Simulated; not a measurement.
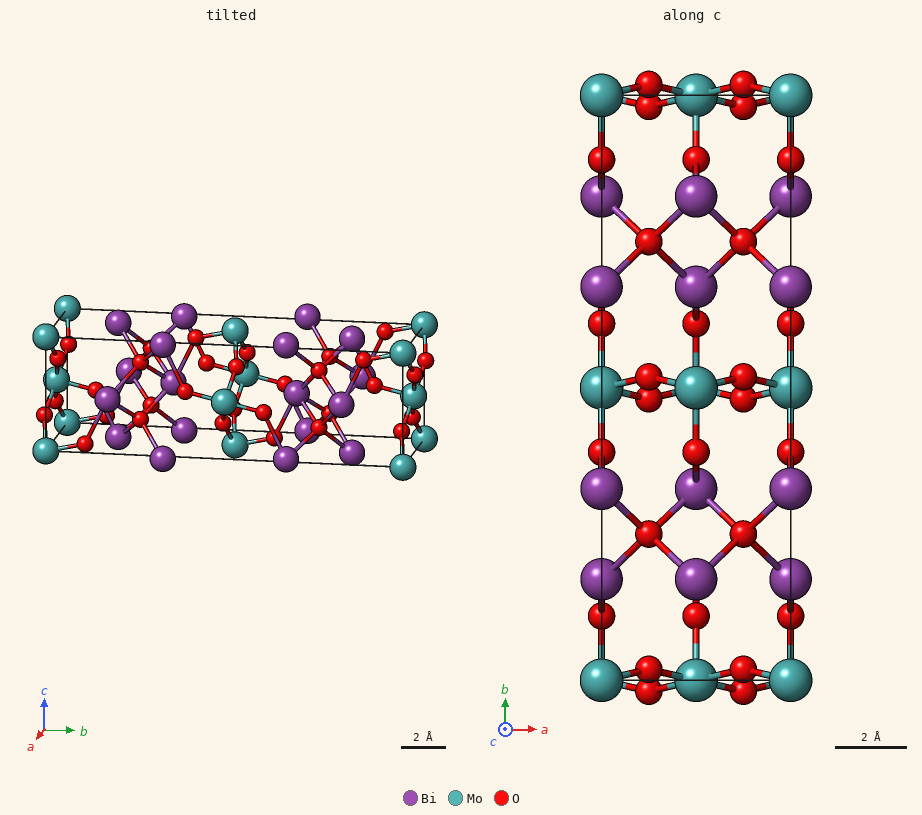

View slightly off an axis and along the c axis, drawn as a ball-and-stick model. The lines enclose the conventional unit cell; boundary atoms appear with their images.

Bi2MoO6, space group Cmce (No. 64), a = 5.375 Å, b = 16.629 Å, c = 5.386 Å, α = 90.00°, β = 90.00°, γ = 90.00°. The structure comes from a structure listed in the Materials Project. Earlier steps of the study may have refined or changed the cell and positions. A calculation with the program used it as input.

This one geometry was computed with an electronic-structure code (DFT, plane waves, PAW) at five levels of theory: r2SCAN, PBE, PBE with spin-orbit coupling, PBE0 and HSE06. It was relaxed beforehand with r2SCAN.

Which level gives the highest pressure at this volume, and what does that say about its equilibrium volume?

Highest: PBE (5.1 GPa) and PBE with spin-orbit coupling (5.3 GPa), which points to the largest equilibrium volume. Lowest, with the smallest volume: PBE0 (-2.9 GPa) and HSE06 (-2.8 GPa). Levels within 0.5 GPa of each other can't be told apart.

How does the band gap change with the level of theory?

PBE: a gap of 0.29 eV, indirect; PBE with spin-orbit coupling: a gap of 0.29 eV, indirect; r2SCAN: a gap of 0.46 eV, indirect; HSE06: a gap of 1.01 eV, indirect; PBE0: a gap of 1.68 eV, indirect.

Collect the results in a table.

| level | cutoff (eV) | k-mesh of the run's cell | gap (eV) | pressure (GPa) |
| --- | --- | --- | --- | --- |
| r2SCAN | 500 | 6×6×6 | 0.46 | 0.0 |
| PBE | 420 | 6×6×6 | 0.29 | 5.1 |
| PBE with spin-orbit coupling | 420 | 6×6×6 | 0.29 | 5.3 |
| PBE0 | 420 | 4×4×4 | 1.68 | -2.9 |
| HSE06 | 420 | 4×4×4 | 1.01 | -2.8 |

Gaps are taken on the k-mesh, the band path or extra points of each run.

Timing: 5 timed runs behind this (inputs of 18 atoms) took 12 s to 3.7 min of wall time each (median 13 s), on one NVIDIA H100 GPU, with 2 threads of AMD EPYC 7R13 (Zen 3). Among them: PBE band structure, 12 s; r2SCAN single point, 13 s; HSE06 single point, 3.6 min; PBE0 single point, 3.7 min. This isn't a like-for-like benchmark. The hosts were shared, and the program was a development build.
